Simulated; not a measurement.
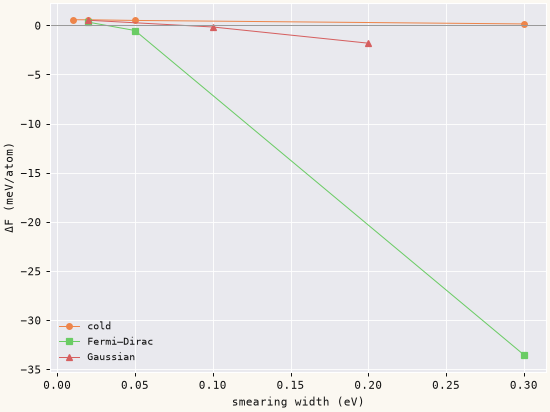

Free energy against smearing width for several smearing schemes.
- system: Al3Cu2 (P-3m1, 5 atoms in the cell)
- method: DFT r2SCAN, scalar-relativistic, plane waves, PAW; cutoff 500 eV, 12×12×8 k-mesh
ΔF is counted from the tetrahedron result.

### How far does each scheme shift the free energy at its largest width?

Cold smearing: within 1 meV/atom of zero at 0.3 eV. Fermi–Dirac smearing: −34 meV/atom at 0.3 eV. Gaussian smearing: −1.8 meV/atom at 0.2 eV. Plain smearing lowers the free energy by a term of second order in the width; Methfessel–Paxton and cold smearing are built to cancel that term.

Run times: 11 timed runs behind this (r2SCAN single point) took 57 to 86 s of wall time each (median 63 s), on one thread of Intel Xeon at 2.5 GHz (Skylake/Cascade Lake). Shared hosts; development build.
